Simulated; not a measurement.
System: AlN (space group P6_3mc).

Computed with an electronic-structure code: plane-wave DFT, no spin polarisation; energies at scaled volumes of the given cell, shape and fractions fixed, counted from the fit's minimum, third-order Birch-Murnaghan fit. All runs: no spin polarisation.

- k mesh: 10×10×6
- occupations: Fermi–Dirac
- smearing width: 0.05 eV

Settings that differ: BLYP: density cutoff 1680 eV, wave cutoff 420 eV, potentials built-in PAW; PBE: density cutoff 5280 eV, wave cutoff 1320 eV, potentials JTH PAW; PBE + D4: density cutoff 1680 eV, wave cutoff 420 eV, potentials built-in PAW; SVWN5: density cutoff 1680 eV, wave cutoff 420 eV, potentials built-in PAW.

What does the calculation give for the pressure against volume, with one curve for each functional? The cases: BLYP; PBE; PBE + D4; SVWN5.

The fitted equilibrium volumes, smallest first, are SVWN5 10.206, PBE + D4 10.401, PBE 10.668, BLYP 10.804 Å³/atom. The fitted bulk moduli, smallest first, are BLYP 185.8, PBE 194.9, PBE + D4 202.0, SVWN5 211.1 GPa. For BLYP, the pressure falls from 21.28 GPa at volume 9.82 Å³/atom to −4.42 GPa at 11.08 Å³/atom, and changes sign near 10.81 Å³/atom. For PBE, the pressure falls from 18.88 GPa at volume 9.82 Å³/atom to −6.83 GPa at 11.08 Å³/atom, and changes sign near 10.67 Å³/atom.

BLYP:
```csv
volume (Å³/atom),pressure (GPa)
9.82,21.28
10.03,15.91
10.24,11.03
10.45,6.59
10.66,2.56
10.87,-1.09
11.08,-4.42
```

PBE:
```csv
volume (Å³/atom),pressure (GPa)
9.82,18.88
10.03,13.49
10.24,8.60
10.45,4.17
10.66,0.14
10.87,-3.51
11.08,-6.83
```

PBE + D4:
```csv
volume (Å³/atom),pressure (GPa)
9.82,12.88
10.03,7.81
10.24,3.21
10.45,-0.96
10.66,-4.74
10.87,-8.16
11.08,-11.26
```

SVWN5:
```csv
volume (Å³/atom),pressure (GPa)
9.82,8.69
10.03,3.74
10.24,-0.73
10.45,-4.77
10.66,-8.44
10.87,-11.75
11.08,-14.75
```

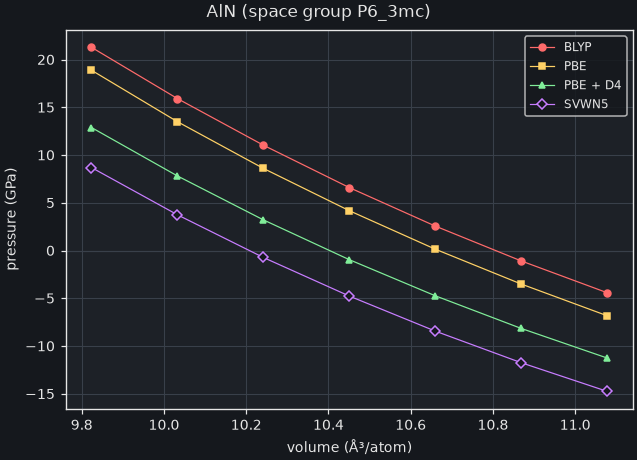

Keep in mind: the functional was run on potentials made for another functional (BLYP); the atomic fractions, and in a volume scan the shape, are frozen while scaling, which makes layered, chain and framework solids too stiff.

Cost: 32 timed runs behind this (inputs of 4 atoms) took 1 to 40 s of wall time each (median 1.3 s), on 2 threads of Arm Neoverse V2. For example: SVWN5 single point (7 runs), 1 to 1.1 s each; BLYP single point (7 runs), 1.2 to 1.3 s each; PBE single point (7 runs), 5.1 to 7.2 s each; SVWN5 equation of state, 7.5 s; PBE+D4 equation of state, 10 s; PBE equation of state, 40 s. This isn't a like-for-like benchmark. The hosts were shared with other jobs. The program was a development build.
